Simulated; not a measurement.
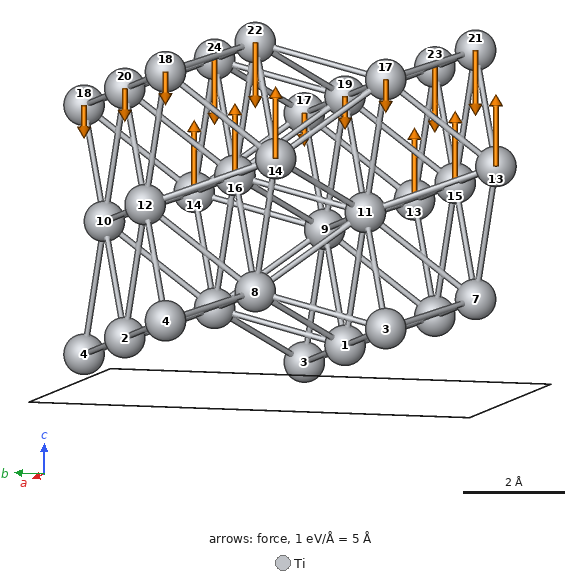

Starting geometry of a slab of composition Ti (cut from the P6_3/mmc phase) with the computed forces as orange arrows. A ball-and-stick model of the cell of the calculation, outlined in the plane, without the vacuum, seen from a free direction.

Case: clean slab, lower planes held. The slab is the (1 0 0) face of Ti. 12 atoms are held fixed.

These are results of an electronic-structure code, DFT PBE+D3(BJ), scalar-relativistic, plane waves, PAW, not measurements.

The input:
```yaml
crystal:
  lattice:
    - [5.772929951, 0.0, 0.0]
    - [0.0, 9.1481646307, 0.0]
    - [0.0, 0.0, 21.8327546571]
  atoms:
    - { symbol: Ti, position: [0.5, 0.375, 0.3664219255] }
    - { symbol: Ti, position: [0.5, 0.875, 0.3664219255] }
    - { symbol: Ti, position: [0.0, 0.375, 0.3664219255] }
    - { symbol: Ti, position: [0.0, 0.875, 0.3664219255] }
    - { symbol: Ti, position: [0.75, 0.125, 0.4045870896] }
    - { symbol: Ti, position: [0.75, 0.625, 0.4045870896] }
    - { symbol: Ti, position: [0.25, 0.125, 0.4045870896] }
    - { symbol: Ti, position: [0.25, 0.625, 0.4045870896] }
    - { symbol: Ti, position: [0.75, 0.375, 0.4809174179] }
    - { symbol: Ti, position: [0.75, 0.875, 0.4809174179] }
    - { symbol: Ti, position: [0.25, 0.375, 0.4809174179] }
    - { symbol: Ti, position: [0.25, 0.875, 0.4809174179] }
    - { symbol: Ti, position: [0.0, 0.125, 0.5190825821] }
    - { symbol: Ti, position: [0.0, 0.625, 0.5190825821] }
    - { symbol: Ti, position: [0.5, 0.125, 0.5190825821] }
    - { symbol: Ti, position: [0.5, 0.625, 0.5190825821] }
    - { symbol: Ti, position: [0.0, 0.375, 0.5954129104] }
    - { symbol: Ti, position: [0.0, 0.875, 0.5954129104] }
    - { symbol: Ti, position: [0.5, 0.375, 0.5954129104] }
    - { symbol: Ti, position: [0.5, 0.875, 0.5954129104] }
    - { symbol: Ti, position: [0.25, 0.125, 0.6335780745] }
    - { symbol: Ti, position: [0.25, 0.625, 0.6335780745] }
    - { symbol: Ti, position: [0.75, 0.125, 0.6335780745] }
    - { symbol: Ti, position: [0.75, 0.625, 0.6335780745] }
basis:
  ecutwfc: 420
kpoints:
  mp_grid: { grid: [3, 2, 1] }
hamiltonian:
  xc: pbe
  dispersion: d3bj
scf:
  occupations: { method: gaussian, width: 0.1 }
output:
  forces: true
  eigenvalues: true
  write_density: true
  write_potential: true
  elf: true
  volumetric_format: npy
relax:
  adjacent_minimum: "off"
  f_tol: 0.03
  max_steps: 70
  constraints: [{ sites: [0, 1, 2, 3, 4, 5, 6, 7, 8, 9, 10, 11] }]
efield:
  axis: 3
  dipole_correction: true
  ramp_width: 0.04
```

Launched with:
```bash
dft run input.yaml --threads 4 --pin off --max-ram 10240MiB --backend cpu --events-out ev --progress --plain --runs-dir out
```

What follows when this structure is relaxed?

Answer. It isn't relaxed: the largest force vector, on Ti atoms, is 0.29 eV/Å. The atoms end up moving mostly along the starting forces (cosine between the two patterns 0.85). The largest moves, 0.068 Å, are those of Ti21, Ti22, Ti23 and Ti24. Ti21 goes along the normal (−c). The lattice vectors keep their values. Some distances before and after: Ti13–Ti21 2.886 → 2.811 Å, Ti10–Ti18 2.886 → 2.845 Å, Ti13–Ti17 2.830 → 2.790 Å, Ti5–Ti13 2.886 → 2.904 Å. After 3 geometry steps the energy has fallen by 63.4 meV per cell of the calculation. The largest force component left free by the constraints goes from 0.29 to 0.0049 eV/Å. The run took 88 s on 4 threads of Intel(R) Xeon(R) 6975P-C (Granite Rapids) (shared host), peak memory 3 GiB.
